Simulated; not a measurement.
# Two runs on Ta3Mo

System: Ta3Mo (Fm-3m, 4 atoms in the cell).
Method of run 1: DFT PBEsol, scalar-relativistic, plane waves, PAW, no spin polarisation.

The structure was made by swapping elements on the sites of another compound; it need not be a known phase. Text and figures count atoms from 1; the logs count them from 0 in places.

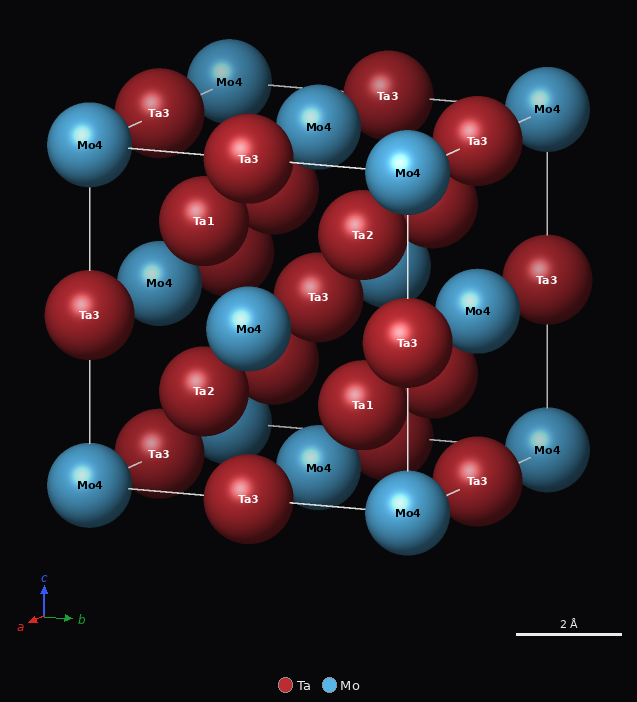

The structure as given in the input (spheres-only view of the cell 4 times as large as that of the calculation, set on its symmetry axes, seen slightly off an axis; atoms are numbered from 1 in the order of the input).

Input, run 1:
```yaml
crystal:
  lattice:
    - [0.0, 3.3186017026, 3.3186017026]
    - [3.3186017026, 0.0, 3.3186017026]
    - [3.3186017026, 3.3186017026, 0.0]
  atoms:
    - { symbol: Ta, position: [0.25, 0.25, 0.25] }
    - { symbol: Ta, position: [0.75, 0.75, 0.75] }
    - { symbol: Ta, position: [0.5, 0.5, 0.5] }
    - { symbol: Mo, position: [0.0, 0.0, 0.0] }
basis:
  ecutwfc: 420
kpoints:
  mp_grid: { grid: [6, 6, 6] }
hamiltonian:
  xc: pbesol
scf:
  occupations: { method: gaussian, width: 0.1 }
output:
  forces: true
  stress: true
  eigenvalues: true
```

Command:
```bash
dft run input.yaml --threads 1 --pin off --max-ram 1331MiB --backend cpu --events-out ev --progress --plain --runs-dir out
```

Hardware: 1 thread of an Arm (aarch64) CPU, shared host.

Output, shortened to warnings, some set-up lines, iterations and results (run 1):
```
Basis set: ecut = 420 eV, 1459 PW (Γ), exchange–correlation on 64×64×64 points (8 copies of the dense FFT grid, shifted against one another)
Symmetry: 48 space group operations
k-points: 16 of 216
Initial density: superposition of atomic densities (neutral atoms: chi_scale 0, normalization atom), corrected by the library's trained network
[...]
SCF iter   1: F=—  HF=-34317.018725 eV  |F-HF|=—  |Δ(HF+E_count)|=         —  Δρ=7.25e-3  dr2=7.99e-2  ethr=1.77e-3  ⟨swp⟩=4.4  Hψ=2046  notcnv=0
SCF iter   2: F=—  HF=-34317.010112 eV  |F-HF|=—  |Δ(HF+E_count)|=   8.61e-3  Δρ=3.13e-3  dr2=1.45e-2  ethr=1.51e-4  ⟨swp⟩=1.0  Hψ=640  notcnv=0
SCF iter   3: F=—  HF=-34317.008242 eV  |F-HF|=—  |Δ(HF+E_count)|=   1.87e-3  Δρ=4.07e-4  dr2=9.97e-5  ethr=2.73e-5  ⟨swp⟩=2.0  Hψ=607  notcnv=0
SCF iter   4: F=—  HF=-34317.008236 eV  |F-HF|=—  |Δ(HF+E_count)|=   6.38e-6  Δρ=6.52e-5  dr2=2.81e-6  ethr=1.88e-7  ⟨swp⟩=2.1  Hψ=670  notcnv=0
SCF iter   5: F=-34317.008235 eV  HF=-34317.008235 eV  |F-HF|=3.26e-8  |Δ(HF+E_count)|=   3.66e-7  Δρ=1.08e-5  dr2=7.57e-8  ethr=5.29e-9  ⟨swp⟩=2.0  Hψ=648  notcnv=0
SCF iter   6: F=-34317.008235 eV  HF=-34317.008235 eV  |F-HF|=3.02e-9  |Δ(HF+E_count)|=   9.64e-9  Δρ=2.14e-6  dr2=3.68e-9  ethr=1.43e-10  ⟨swp⟩=5.4  Hψ=1914  notcnv=0
SCF 1 converged in 6 iterations: F = -34317.008235 eV  dr2 = 3.68e-9
SCF converged after 6 iterations
Free energy (F): -34317.008235 eV
Harris-Foulkes:  -34317.008235 eV  (|F-HF|=3.02e-9)
Internal energy: -34316.979863 eV  (E = F + TS)
E sigma→0 (E₀):  -34316.994049 eV
Entropy (-TS):   -0.028372 eV (-7.093 meV/atom)
Fermi energy:    17.831627 eV
--- Per-component energies (eV) ---
  E_band       = -431.164092
  E_kinetic    = 1530.938196
  E_local      = -2579.808561  (includes V_loc(G=0)·N_el)
  E_nonlocal   = 195.631542
  E_hartree    = 873.558882
  E_xc         = -830.208153
  E_vxc        = -835.772112  (∫ρ·V_xc dr)
  E_paw        = -27960.366832  (= ΣΔE_a)
  E_vpaw       = -489.272514  (= ΣTr[D̂ρ^β])
  E_aug_tail   = 0.000411  (compensation charges beyond the density's cutoff)
  E_ewald      = -5547.575587
  E_core_change = 0.850239  (= ΣΔE_core)
  E_smearing   = -0.028372  (= −TS)
  E_closure    = -0.000000  (closes the sum)
  Σ components = -34317.008235   (vs F -34317.008235, Δ=0.00e0)
--- Forces (eV/Å), atoms counted from 1 ---
  atom   1  Ta    -0.00000000     0.00000000     0.00000000
  atom   2  Ta     0.00000000     0.00000000    -0.00000000
  atom   3  Ta     0.00000000    -0.00000000     0.00000000
  atom   4  Mo    -0.00000000     0.00000000    -0.00000000
  max |Σ_I F_I| component: 1.73e-18 eV/Å
--- Stress (GPa, compression-positive) ---
      -14.316380       0.000000      -0.000000
        0.000000     -14.316380       0.000000
        0.000000      -0.000000     -14.316380
  P = ⅓ Tr σ = -14.3164 GPa (-143.164 kbar)
```

Run 2 used a changed input.

The two runs side by side:

| quantity | run 1 | run 2 |
| --- | --- | --- |
| outcome | converged | converged |
| free energy per atom (eV) | −8579.2521 | −8579.2499 |
| energy per atom, smearing taken to zero (eV) | −8579.2485 | −8579.2470 |
| gap on the mesh (eV) | 0.00 | 0.00 |
| pressure (GPa) | −14.32 | −14.49 |
| largest force (eV/Å) | 0.000 | 0.000 |
| SCF iterations | 6 | 6 |
| irreducible k-points | 16 | 72 |
| plane waves at Γ | 1459 | 1459 |
| wall time (shared host) | 2.5 s | 9 s |

Which change of the input explains these differences?

The change (lines with − go, lines with + come):
```diff
-  mp_grid: { grid: [6, 6, 6] }
+  mp_grid: { grid: [12, 12, 12] }
```

The free energy of run 2 is 2.1 meV per atom higher, which measures how much it depends on this numerical setting. The pressure goes from −14.32 to −14.49 GPa. The number of SCF iterations is the same. The irreducible k-points go from 16 to 72.

Output, shortened to warnings, some set-up lines, iterations and results (run 2):
```
Basis set: ecut = 420 eV, 1459 PW (Γ), exchange–correlation on 64×64×64 points (8 copies of the dense FFT grid, shifted against one another)
Symmetry: 48 space group operations
k-points: 72 of 1728
Initial density: superposition of atomic densities (neutral atoms: chi_scale 0, normalization atom), corrected by the library's trained network
[...]
SCF iter   1: F=—  HF=-34317.009359 eV  |F-HF|=—  |Δ(HF+E_count)|=         —  Δρ=7.02e-3  dr2=7.30e-2  ethr=1.77e-3  ⟨swp⟩=4.4  Hψ=9144  notcnv=0
SCF iter   2: F=—  HF=-34317.001464 eV  |F-HF|=—  |Δ(HF+E_count)|=   7.89e-3  Δρ=3.09e-3  dr2=1.34e-2  ethr=1.38e-4  ⟨swp⟩=1.0  Hψ=2880  notcnv=0
SCF iter   3: F=—  HF=-34316.999739 eV  |F-HF|=—  |Δ(HF+E_count)|=   1.72e-3  Δρ=4.25e-4  dr2=1.02e-4  ethr=2.53e-5  ⟨swp⟩=2.0  Hψ=2757  notcnv=0
SCF iter   4: F=—  HF=-34316.999737 eV  |F-HF|=—  |Δ(HF+E_count)|=   1.74e-6  Δρ=6.54e-5  dr2=2.96e-6  ethr=1.93e-7  ⟨swp⟩=2.0  Hψ=2943  notcnv=0
SCF iter   5: F=—  HF=-34316.999733 eV  |F-HF|=—  |Δ(HF+E_count)|=   4.70e-6  Δρ=1.01e-5  dr2=7.34e-8  ethr=5.58e-9  ⟨swp⟩=2.0  Hψ=2966  notcnv=0
SCF iter   6: F=-34316.999733 eV  HF=-34316.999733 eV  |F-HF|=2.65e-9  |Δ(HF+E_count)|=   1.06e-8  Δρ=2.12e-6  dr2=3.46e-9  ethr=1.38e-10  ⟨swp⟩=5.2  Hψ=8561  notcnv=0
SCF 1 converged in 6 iterations: F = -34316.999733 eV  dr2 = 3.46e-9
SCF converged after 6 iterations
Free energy (F): -34316.999733 eV
Harris-Foulkes:  -34316.999733 eV  (|F-HF|=2.65e-9)
Internal energy: -34316.975867 eV  (E = F + TS)
E sigma→0 (E₀):  -34316.987800 eV
Entropy (-TS):   -0.023865 eV (-5.966 meV/atom)
Fermi energy:    17.855914 eV
--- Per-component energies (eV) ---
  E_band       = -431.130600
  E_kinetic    = 1530.851637
  E_local      = -2579.842763  (includes V_loc(G=0)·N_el)
  E_nonlocal   = 195.708789
  E_hartree    = 873.579696
  E_xc         = -830.187200
  E_vxc        = -835.749127  (∫ρ·V_xc dr)
  E_paw        = -27960.361088  (= ΣΔE_a)
  E_vpaw       = -489.260136  (= ΣTr[D̂ρ^β])
  E_aug_tail   = 0.000411  (compensation charges beyond the density's cutoff)
  E_ewald      = -5547.575587
  E_core_change = 0.850239  (= ΣΔE_core)
  E_smearing   = -0.023865  (= −TS)
  E_closure    = -0.000000  (closes the sum)
  Σ components = -34316.999733   (vs F -34316.999733, Δ=0.00e0)
--- Forces (eV/Å), atoms counted from 1 ---
  atom   1  Ta     0.00000000     0.00000000     0.00000000
  atom   2  Ta    -0.00000000     0.00000000     0.00000000
  atom   3  Ta     0.00000000     0.00000000    -0.00000000
  atom   4  Mo    -0.00000000     0.00000000     0.00000000
  max |Σ_I F_I| component: 2.31e-18 eV/Å
--- Stress (GPa, compression-positive) ---
      -14.492053       0.000000       0.000000
        0.000000     -14.492053      -0.000000
        0.000000      -0.000000     -14.492053
  P = ⅓ Tr σ = -14.4921 GPa (-144.921 kbar)
```

For both runs: Spin–orbit coupling is left out, which matters for Ta. For run 1: The cell is under a tension of 14.3 GPa at this level, so it is not at its volume of zero pressure. For run 2: The cell is under a tension of 14.5 GPa at this level, so it is not at its volume of zero pressure.
